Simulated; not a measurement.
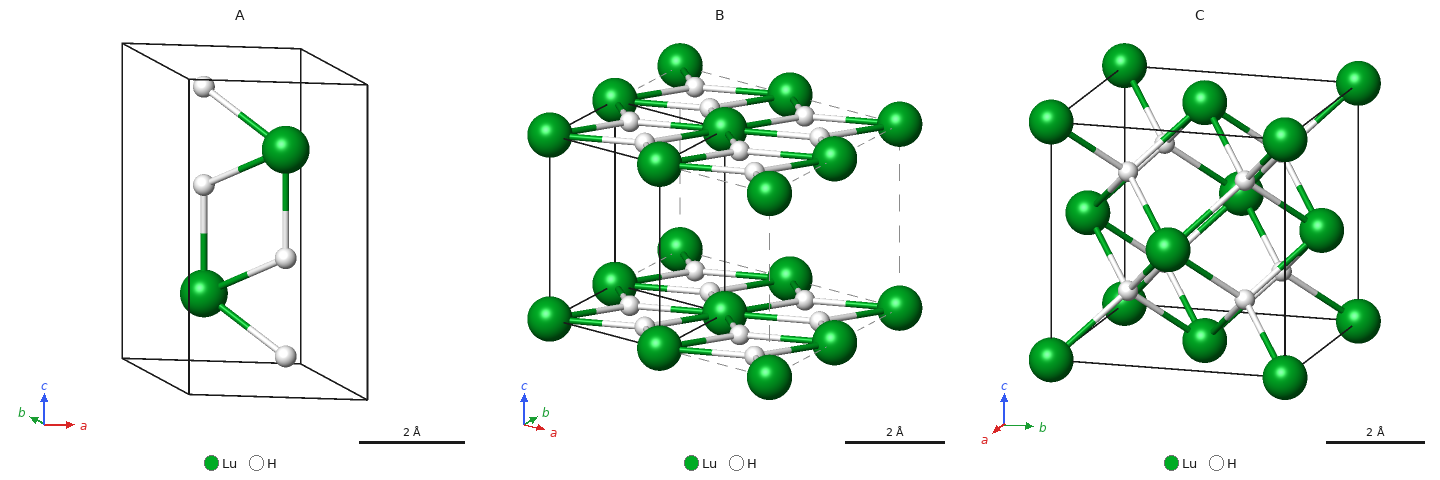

Three structures of LuH2, each relaxed to rest (conventional cells in solid outline, small ones repeated, each panel with its own scale). Method: DFT PBE, scalar-relativistic, plane waves, PAW, without spin polarisation.

Question: Name the structure in each panel.

Answer: A: 6 atoms a cell on a primitive hexagonal lattice, P6_3/mmc; B: 3 atoms a cell on a primitive hexagonal lattice, P6/mmm; C: fluorite (CaF₂ type), Fm-3m.

Question: Rank them by energy, lowest first.

Answer: C, then A (+211 meV/atom) and B (+476 meV/atom), energies at zero smearing.

Question: Collect the results in a table.

Answer:
| panel | structure | E − E(lowest) (meV/atom) | volume (Å³/atom) | gap (eV) |
| --- | --- | --- | --- | --- |
| C | Fm-3m | 0 | 10.5 | metal |
| A | P6_3/mmc | 211 | 10.7 | metal |
| B | P6/mmm | 476 | 14.2 | metal |

Some of these may be structure types tried for this composition rather than known phases, and the most stable form need not be among them. Gaps are taken on the k-mesh, the band path or extra points of each run.

Timing: 3 timed runs behind this (PBE cell relaxation; inputs of 3 to 6 atoms) needed 32 to 52 s of wall time each, on one thread of various Arm Neoverse and Intel Xeon processors. The hosts were shared with other jobs. The program was a development build.
